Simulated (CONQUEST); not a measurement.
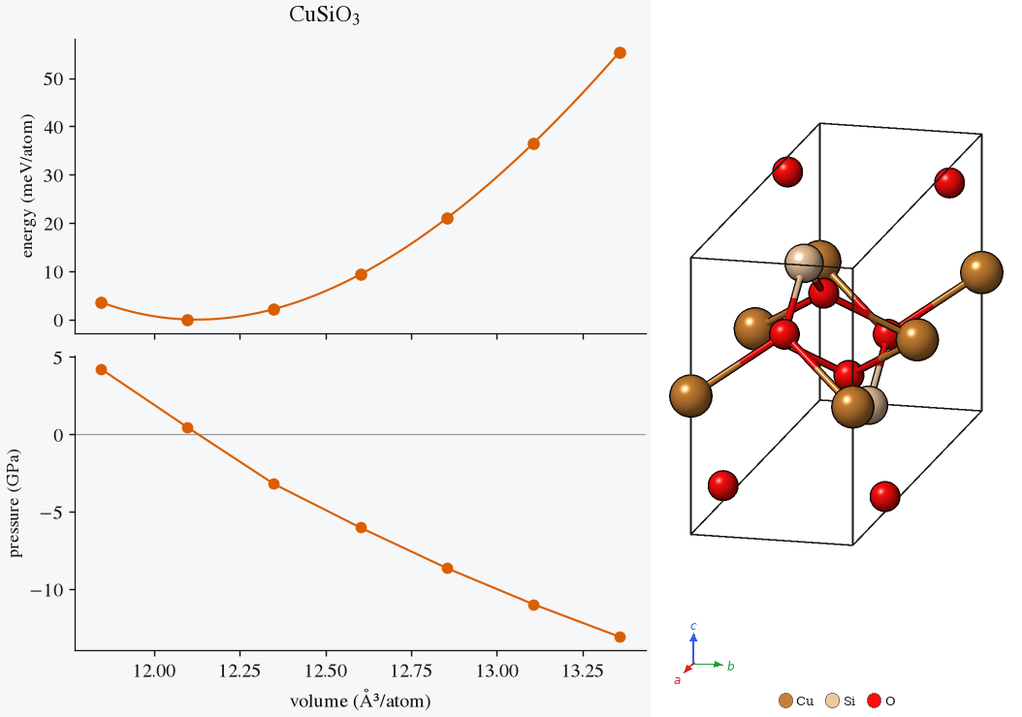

The picture above shows the energy and pressure against volume for CuSiO₃, space group Pmma (No. 51). The conventional cell is drawn beside the plot.

Cell as given: a = 2.860 Å, b = 4.918 Å, c = 8.958 Å, α = 90.00°, β = 90.00°, γ = 90.00°; 10 atoms.

Computed with CONQUEST 1.3: DFT in numerical atomic orbitals with pseudopotentials, no spin polarisation; energies at scaled volumes of the given cell, shape and fractions fixed, counted from the fit's minimum, third-order Birch-Murnaghan fit. Level: LDA.

- k mesh: 9×6×3
- occupations: Fermi–Dirac
- smearing width: 0.05 eV
- potentials: PseudoDojo NC LDA
- program settings: basis DZP, grid points 32,60,96

Question: How stiff is the solid, and where is its volume at rest?

Answer: A third-order Birch–Murnaghan fit gives V0 = 12.12 Å³/atom, B0 = 172 GPa and B′ = 5.2.

Question: How does the pressure vary with volume?

Answer: It falls from 4.23 GPa at volume 11.85 Å³/atom to −13.08 GPa at 13.36 Å³/atom, and changes sign near 12.13 Å³/atom.

Limits of the calculation: shape and atomic fractions are frozen while scaling, which makes layered, chain and framework solids too stiff.

The computed values:

```csv
volume (Å³/atom),energy (meV/atom),pressure (GPa)
11.85,3.65,4.23
12.10,-0.05,0.46
12.35,2.16,-3.20
12.60,9.47,-6.02
12.85,20.93,-8.64
13.11,36.37,-10.97
13.36,55.43,-13.08
```

Time and hardware: the LDA equation of state behind this took 62 min of wall time on one thread of AMD EPYC (Zen 3). The host was shared with other jobs, which can slow a run.
